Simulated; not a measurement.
Input

```
crystal:
  lattice:
    - [0.0, 2.2489367673, 2.2489367673]
    - [2.2489367673, 0.0, 2.2489367673]
    - [2.2489367673, 2.2489367673, 0.0]
  atoms:
    - { symbol: Ga, position: [0.0, 0.0, 0.0] }
    - { symbol: "N", position: [0.75, 0.75, 0.75] }
basis:
  ecutwfc: 500
kpoints:
  mp_grid: { grid: [12, 12, 12] }
hamiltonian:
  xc: r2scan
scf:
  occupations: { method: gaussian, width: 0.05 }
output:
  forces: true
  stress: true
  eigenvalues: true
  write_density: true
  write_potential: true
  elf: true
  volumetric_format: npy
```

Launched as:

```sh
dft run input.yaml --threads 1 --pin off --max-ram 2560MiB --backend cpu --events-out ev --progress --plain --runs-dir out
```

Below, planes, directions and counts refer to the conventional cell (a = 4.50 Å, b = 4.50 Å, c = 4.50 Å, α = 90.00°, β = 90.00°, γ = 90.00°).

Space group F-43m; a cell that goes back to a database of computed crystals (as listed there, or changed since), not necessarily the ambient phase.

Computed with DFT r2SCAN, scalar-relativistic, plane waves, PAW.

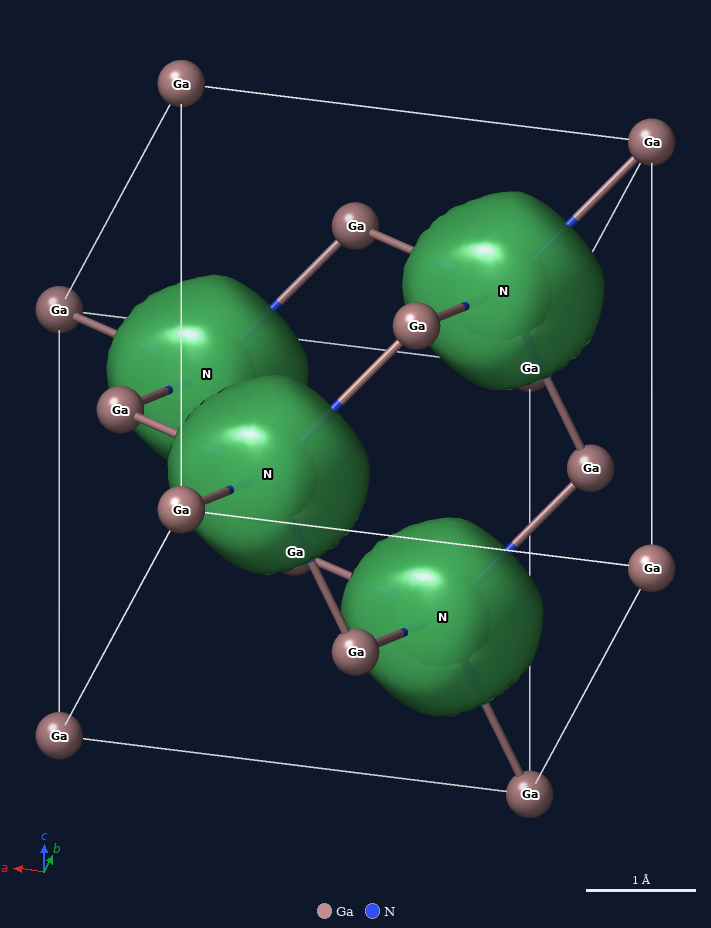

GaN. Isosurface of the ELF at 0.7 (green), seen at an oblique angle. Core shells and regions of very low density are left out. Sticks mark near contacts.

In a PAW calculation such maps are meaningful between the atoms, not at the nuclei.

**Describe the localisation domains.**

The surface consists of four regions wrapped around N (the valence shell of each), counted in one cell of 8 atoms. Any copies at cell faces, edges or corners count once. Along the contacts the grid gives the following. Ga–N (1.95 Å): the ELF peaks at about 0.85 in the valence shell of N, 0.7 Å from its nucleus, and is about 0.50 at the midpoint.

**Does the calculation make it a metal, or give it a gap?**

It is gapped, with a Kohn–Sham gap of 2.2 eV on the k-point mesh (the band edges may lie off the mesh, which would make the gap smaller).

Timing: the r2SCAN single point behind this (2 atoms in its input) took 6.2 s (wall time) on one thread of Intel Xeon Platinum 8259CL (Skylake/Cascade Lake), with a peak memory of 0.44 GiB. The host was shared, so the time is rough. The program was a development build.
